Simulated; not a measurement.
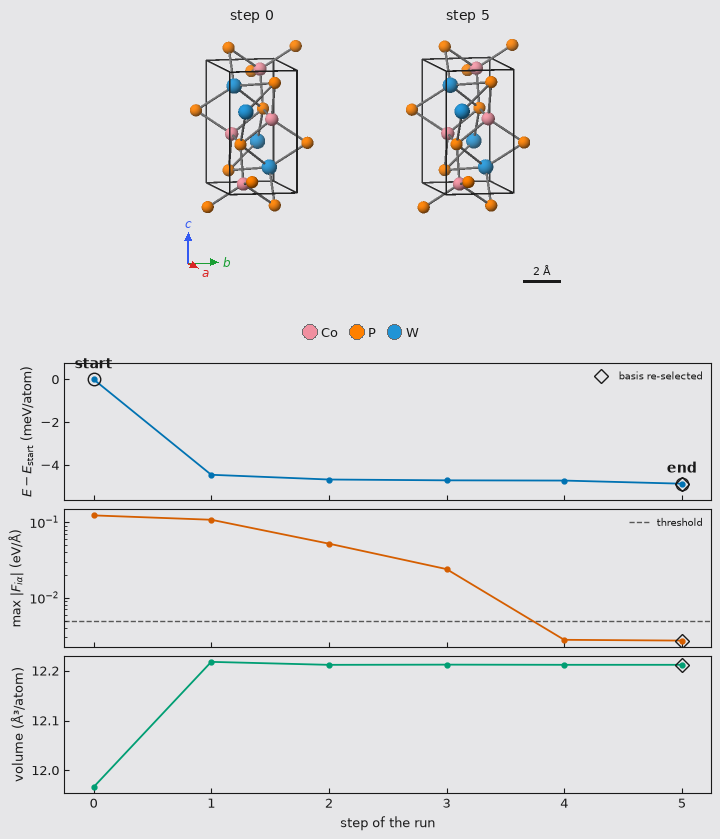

First and last geometry of a relaxation of solid CoPW (set up in Pnma), with the history of the run. The picture is a ball-and-stick view of the cell of the calculation, seen slightly off an axis.

Level of theory: DFT PBE, scalar-relativistic, plane waves, PAW. Settings: plane-wave cutoff 420 eV; k-point mesh 6 × 10 × 6; occupations gaussian; smearing width 0.1 eV; no spin polarisation; cell and atoms relaxed; force threshold 0.005 eV/Å; at most 80 steps.

What do the curves and the structures tell?

Answer. It converged. The largest moves relative to the cell, 0.006 Å, are those of W atoms. Largest moves by element: W 0.006 Å, Co 0.005 Å, P 0.004 Å. The drawn cell changes as follows: a 5.756 → 5.785 Å (+0.5 %), b 3.731 → 3.757 Å (+0.7 %), c 6.686 → 6.743 Å (+0.9 %); the volume changes by +2.1 %. Some distances before and after: Co–W 2.750 → 2.777 Å, W–W 2.948 → 2.972 Å, P–W 2.359 → 2.380 Å, P–W 2.602 → 2.623 Å. The space group stays Pnma (No. 62). After 4 accepted moves (5 points after the start) the energy has fallen by 4.9 meV per atom. Largest force component: 0.12 eV/Å at the start, 0.0027 eV/Å at the end. Pressure: 6.12 GPa at the start and 0.02 GPa at the end. At 1 point the geometry stayed and the basis and grid were re-selected for the new cell (energy shift of 0.1 meV per atom at most each time). The run took 3.5 min on 2 threads of Arm Neoverse V2, with other jobs on the host, peak memory 1.1 GiB.
